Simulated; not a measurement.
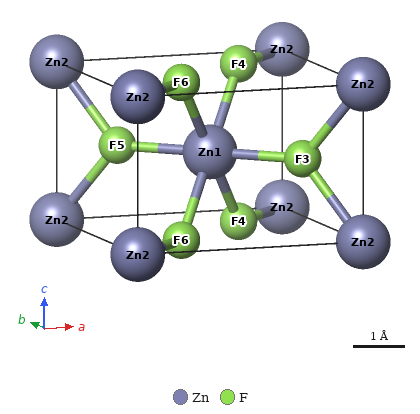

**Figure 1.** The structure of the first run (ball-and-stick view of the cell of the calculation, seen slightly off an axis; atoms are numbered from 1 in the order of the input). An atom can appear more than once, as a periodic image. Near neighbours in the periodic cell (some may lie outside the picture): Zn has 6 F at 2.01 to 2.05 Å; F has 3 Zn at 2.01 to 2.05 Å.

# What a change does: geometry relaxation on ZnF2

System: ZnF2 (P4₂/mnm, 6 atoms in the cell).
Method of the first run: Kohn-Sham DFT of a periodic cell, PBE, JTH PAW, no spin polarisation (unnamed code).

The structure derives from an entry of the Crystallography Open Database. Text and figures count atoms from 1; the logs count them from 0 in places.

Input file, the first run:
```yaml
crystal:
  lattice:
    - [4.7048, 0.0, 0.0]
    - [0.0, 4.7048, 0.0]
    - [0.0, 0.0, 3.1338]
  atoms:
    - { symbol: Zn, position: [0.5, 0.5, 0.5] }
    - { symbol: Zn, position: [0.0, 0.0, 0.0] }
    - { symbol: F, position: [0.8024, 0.1976, 0.5] }
    - { symbol: F, position: [0.6976, 0.6976, 0.0] }
    - { symbol: F, position: [0.1976, 0.8024, 0.5] }
    - { symbol: F, position: [0.3024, 0.3024, 0.0] }
hamiltonian:
  xc: pbe
  pseudopotentials: { kind: paw, source: jth }
kpoints:
  mp_grid: { grid: [6, 6, 9] }
scf:
  occupations: { method: fermi_dirac, width: 0.05 }
output:
  forces: true
  stress: true
  eigenvalues: true
  write_density: true
  write_potential: true
  elf: true
  volumetric_format: npy
relax:
  f_tol: 0.01
  max_steps: 40
  cell: { stress_tol: 0.05 }
```

Launched with:
```bash
dft run input.yaml --threads 2 --pin off --max-ram 5632MiB --backend cpu --events-out ev --progress --plain --runs-dir out
```

Hardware: 2 threads of Arm Neoverse V2, 24 GiB of memory available, shared host.

Output, shortened to warnings, some set-up lines, iterations and results (the first run):
```
Warning: [file] the checks of this Zn dataset prove no rule for summing its radial tables, as where they were carried onto another mesh than they were made on, and Gregory's rule is taken, under which a leading mesh point left out moves its sums only by what lay on the interval it spanned. That does not make them correct, and they differ from Quantum ESPRESSO's on this file; a re-export a …
Warning: [file] the checks of this F dataset prove no rule for summing its radial tables, as where they were carried onto another mesh than they were made on, and Gregory's rule is taken, under which a leading mesh point left out moves its sums only by what lay on the interval it spanned. That does not make them correct, and they differ from Quantum ESPRESSO's on this file; a re-export a fraction …
Basis set: ecut = 1500 eV, 9123 PW (Γ), exchange–correlation on 150×150×100 points (8 copies of the dense FFT grid, shifted against one another)
Symmetry: 16 space group operations
k-points: 50 of 324
Initial density: superposition of atomic densities (chi_scale 0.1, normalization cell, long waves kept (reshape's long-wave potential 0.03 eV rms))
[...]
SCF iter   1: F=—  HF=-9876.321051 eV  |F-HF|=—  |Δ(HF+E_count)|=         —  Δρ=1.50e-1  dr2=1.22e1  ethr=3.10e-3  ⟨swp⟩=10.9  Hψ=11746  notcnv=0  defer=1
SCF iter   2: F=—  HF=-9871.705660 eV  |F-HF|=—  |Δ(HF+E_count)|=    4.62e0  Δρ=3.34e-2  dr2=6.34e-1  ethr=3.10e-3  ⟨swp⟩=6.4  Hψ=4629  notcnv=0  defer=90
SCF iter   3: F=—  HF=-9871.356987 eV  |F-HF|=—  |Δ(HF+E_count)|=   3.49e-1  Δρ=2.36e-2  dr2=4.62e-1  ethr=1.22e-3  ⟨swp⟩=4.8  Hψ=3636  notcnv=0  defer=91
SCF iter   4: F=—  HF=-9871.152349 eV  |F-HF|=—  |Δ(HF+E_count)|=   2.05e-1  Δρ=6.75e-3  dr2=3.48e-2  ethr=8.88e-4  ⟨swp⟩=4.7  Hψ=3025  notcnv=0  defer=91
SCF iter   5: F=—  HF=-9871.133563 eV  |F-HF|=—  |Δ(HF+E_count)|=   1.88e-2  Δρ=1.69e-3  dr2=3.26e-3  ethr=6.70e-5  ⟨swp⟩=4.4  Hψ=3617  notcnv=0  defer=91
[... 44 lines ...]
SCF iter   3: F=—  HF=-9871.197277 eV  |F-HF|=—  |Δ(HF+E_count)|=   1.78e-4  Δρ=9.89e-6  dr2=8.36e-9  ethr=1.08e-10  ⟨swp⟩=2.0  Hψ=2940  notcnv=0
SCF iter   4: F=—  HF=-9871.197279 eV  |F-HF|=—  |Δ(HF+E_count)|=   2.44e-6  Δρ=9.02e-7  dr2=1.75e-10  ethr=1.61e-11  ⟨swp⟩=2.1  Hψ=2961  notcnv=0
SCF iter   5: F=-9871.197279 eV  HF=-9871.197279 eV  |F-HF|=1.51e-10  |Δ(HF+E_count)|=   2.82e-8  Δρ=2.36e-7  dr2=4.62e-11  ethr=1.00e-12  ⟨swp⟩=12.2  Hψ=12825  notcnv=0
SCF 7 converged in 5 iterations: F = -9871.197279 eV  dr2 = 4.62e-11
relax step   7: F+E_penalty+E_count = -9871.19727914 eV  Δ(F+E_penalty+E_count) = -1.348e-3 eV  max|allowed force component| = 1.334e-4 eV/Å  Δτ_max = 0.0000 Å  P = +0.008 …
basis re-selected at this cell: Δ(F+E_penalty+E_count) = -1.348e-3 eV, ΔP = +0.009 GPa vs the last step (what re-selecting the basis moved, of the pressure what is left beyond the Pulay correction that the steps carried, after the strain that the cell walked since its last selection, with what the …
SCF converged after 5 iterations
Free energy (F): -9871.197279 eV
Harris-Foulkes:  -9871.197279 eV  (|F-HF|=1.51e-10)
Internal energy: -9871.197279 eV  (E = F + TS)
E sigma→0 (E₀):  -9871.197279 eV
Fermi energy:    5.482299 eV
--- Per-component energies (eV) ---
  E_band       = -93.672750
  E_kinetic    = 1404.642250
  E_local      = -5949.462920  (includes V_loc(G=0)·N_el)
  E_nonlocal   = 1256.412700
  E_hartree    = 1797.787975
  E_xc         = -458.571558
  E_vxc        = -587.316898  (∫ρ·V_xc dr)
  E_paw        = -4005.503139  (= ΣΔE_a)
  E_vpaw       = 186.475652  (= ΣTr[D̂ρ^β])
  E_aug_tail   = 0.000116  (compensation charges beyond the density's cutoff)
  E_ewald      = -3916.502703
  E_smearing   = -0.000000  (= −TS)
  E_closure    = -0.000000  (closes the sum)
  Σ components = -9871.197279   (vs F -9871.197279, Δ=0.00e0)
--- Forces (eV/Å), atoms counted from 1 ---
  atom   1  Zn    -0.00000000     0.00000000     0.00000000
  atom   2  Zn     0.00000000     0.00000000     0.00000000
  atom   3  F     -0.00013339     0.00013339     0.00000000
  atom   4  F      0.00013339     0.00013339    -0.00000000
  atom   5  F      0.00013339    -0.00013339    -0.00000000
  atom   6  F     -0.00013339    -0.00013339     0.00000000
  max |Σ_I F_I| component: 1.73e-18 eV/Å
--- Stress (GPa, compression-positive) ---
        0.011107      -0.000000       0.000000
       -0.000000       0.011107      -0.000000
        0.000000      -0.000000       0.002096
  P = ⅓ Tr σ = 0.0081 GPa (0.081 kbar)
--- Relaxed structure (6 steps of the walk, 6 accepted, 1 SCFs on fresh bases) ---
  F+E_penalty+E_count = -9871.19727914 eV   max|allowed force component| = 1.334e-4 eV/Å   (the final SCF, on the basis selected at the relaxed cell)
  cell:  # Å, volume = 73.0540 Å³
    - [4.79743500144158, -6.546925656513667e-35, 1.5988281783059912e-33]
    - [-6.546925656513667e-35, 4.79743500144158, 8.958950898387124e-35]
    - [1.3587377363079802e-33, 5.967429077828084e-35, 3.1741370327318417]
  atoms:
[...]
```

The input of the second run differs as follows (lines with − go, lines with + come):
```diff
-  pseudopotentials: { kind: paw, source: jth }
+  pseudopotentials: { kind: paw, source: dft }
```

Predict how the results change.

The total energies belong to different models, so their difference says nothing on which is more stable or more accurate. The gap on the mesh goes from 3.50 to 3.55 eV. The SCF takes 46 iterations over all geometry steps against 40. The default cutoff goes from 1500 to 1050 eV with the change.

Output, shortened to warnings, some set-up lines, iterations and results (the second run):
```
Basis set: ecut = 1050 eV, 5377 PW (Γ), exchange–correlation on 100×100×72 points (8 copies of the dense FFT grid, shifted against one another)
Symmetry: 16 space group operations
k-points: 50 of 324
Initial density: superposition of atomic densities (chi_scale 0.1, normalization cell, long waves kept (reshape's long-wave potential 0.03 eV rms))
[...]
SCF iter   1: F=—  HF=-18217.021194 eV  |F-HF|=—  |Δ(HF+E_count)|=         —  Δρ=2.96e-1  dr2=3.91e1  ethr=3.10e-3  ⟨swp⟩=6.1  Hψ=8220  notcnv=0  defer=5
SCF iter   2: F=—  HF=-18204.082069 eV  |F-HF|=—  |Δ(HF+E_count)|=    1.29e1  Δρ=7.45e-2  dr2=1.61e0  ethr=3.10e-3  ⟨swp⟩=4.0  Hψ=5814  notcnv=0  defer=124
SCF iter   3: F=—  HF=-18202.872233 eV  |F-HF|=—  |Δ(HF+E_count)|=    1.21e0  Δρ=3.76e-2  dr2=9.83e-1  ethr=2.37e-3  ⟨swp⟩=2.0  Hψ=4272  notcnv=0  defer=128
SCF iter   4: F=—  HF=-18202.426537 eV  |F-HF|=—  |Δ(HF+E_count)|=   4.46e-1  Δρ=1.74e-2  dr2=9.60e-2  ethr=1.45e-3  ⟨swp⟩=2.8  Hψ=3448  notcnv=0  defer=128
SCF iter   5: F=—  HF=-18202.384267 eV  |F-HF|=—  |Δ(HF+E_count)|=   4.23e-2  Δρ=5.66e-3  dr2=1.40e-2  ethr=1.41e-4  ⟨swp⟩=2.0  Hψ=4270  notcnv=0  defer=130
[... 50 lines ...]
SCF iter   4: F=—  HF=-18202.453138 eV  |F-HF|=—  |Δ(HF+E_count)|=   1.26e-9  Δρ=6.33e-7  dr2=2.34e-10  ethr=6.16e-12  ⟨swp⟩=2.2  Hψ=3340  notcnv=0
SCF iter   5: F=—  HF=-18202.453138 eV  |F-HF|=—  |Δ(HF+E_count)|=   1.06e-9  Δρ=4.10e-7  dr2=6.80e-11  ethr=1.00e-12  ⟨swp⟩=6.0  Hψ=9539  notcnv=0
SCF iter   6: F=-18202.453138 eV  HF=-18202.453138 eV  |F-HF|=1.82e-11  |Δ(HF+E_count)|=  2.18e-11  Δρ=2.42e-7  dr2=1.56e-11  ethr=1.00e-12  ⟨swp⟩=5.7  Hψ=8859  notcnv=0
SCF 7 converged in 6 iterations: F = -18202.453138 eV  dr2 = 1.56e-11
relax step   7: F+E_penalty+E_count = -18202.45313780 eV  Δ(F+E_penalty+E_count) = -5.777e-4 eV  max|allowed force component| = 7.248e-5 eV/Å  Δτ_max = 0.0000 Å  P = +0.027 …
basis re-selected at this cell: Δ(F+E_penalty+E_count) = -5.777e-4 eV, ΔP = +0.026 GPa vs the last step (what re-selecting the basis moved, of the pressure what is left beyond the Pulay correction that the steps carried, after the strain that the cell walked since its last selection, with what the …
SCF converged after 6 iterations
Free energy (F): -18202.453138 eV
Harris-Foulkes:  -18202.453138 eV  (|F-HF|=1.82e-11)
Internal energy: -18202.453138 eV  (E = F + TS)
E sigma→0 (E₀):  -18202.453138 eV
Fermi energy:    5.915817 eV
--- Per-component energies (eV) ---
  E_band       = -1408.113004
  E_kinetic    = 2410.467549
  E_local      = -17269.426547  (includes V_loc(G=0)·N_el)
  E_nonlocal   = 2546.361440
  E_hartree    = 6417.427290
  E_xc         = -724.604665
  E_vxc        = -932.260820  (∫ρ·V_xc dr)
  E_paw        = -4106.550856  (= ΣΔE_a)
  E_vpaw       = -998.109131  (= ΣTr[D̂ρ^β])
  E_aug_tail   = 0.000322  (compensation charges beyond the density's cutoff)
  E_ewald      = -7476.127671
  E_smearing   = -0.000000  (= −TS)
  E_closure    = -0.000000  (closes the sum)
  Σ components = -18202.453138   (vs F -18202.453138, Δ=0.00e0)
--- Forces (eV/Å), atoms counted from 1 ---
  atom   1  Zn    -0.00000000    -0.00000000     0.00000000
  atom   2  Zn    -0.00000000     0.00000000    -0.00000000
  atom   3  F     -0.00007248     0.00007248     0.00000000
  atom   4  F      0.00007248     0.00007248    -0.00000000
  atom   5  F      0.00007248    -0.00007248     0.00000000
  atom   6  F     -0.00007248    -0.00007248     0.00000000
  max |Σ_I F_I| component: 2.60e-18 eV/Å
--- Stress (GPa, compression-positive) ---
        0.031660      -0.000000      -0.000000
       -0.000000       0.031660       0.000000
       -0.000000       0.000000       0.016745
  P = ⅓ Tr σ = 0.0267 GPa (0.267 kbar)
--- Relaxed structure (6 steps of the walk, 6 accepted, 1 SCFs on fresh bases) ---
  F+E_penalty+E_count = -18202.45313780 eV   max|allowed force component| = 7.248e-5 eV/Å   (the final SCF, on the basis selected at the relaxed cell)
  cell:  # Å, volume = 73.1263 Å³
[...]
```

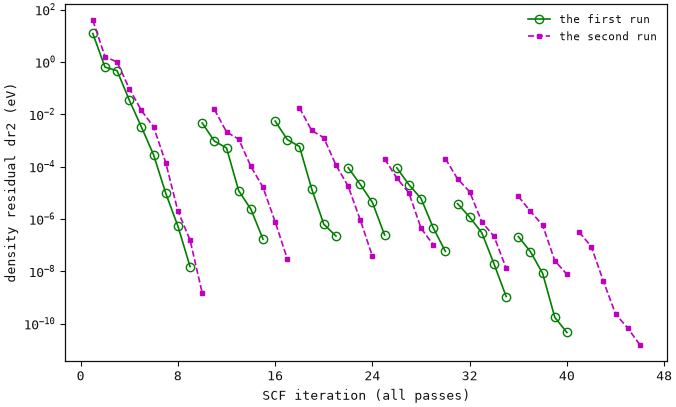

**Figure 2.** Convergence of the two runs: density residual dr2 against the SCF iteration. A break in a curve parts two SCF passes. The first run takes 40 iterations in all, and the second run takes 46.

The two runs side by side:

| quantity | the first run | the second run |
| --- | --- | --- |
| outcome | converged | converged |
| free energy per atom (eV) | −1645.1995 | −3033.7422 |
| gap on the mesh (eV) | 3.50 | 3.55 |
| pressure (GPa) | 0.01 | 0.03 |
| volume per atom (Å³) | 12.18 | 12.19 |
| largest force (eV/Å) | 0.000 | 0.000 |
| SCF iterations | 40 | 46 |
| irreducible k-points | 50 | 50 |
| wall time (shared host) | 2.2 min | 1.7 min |
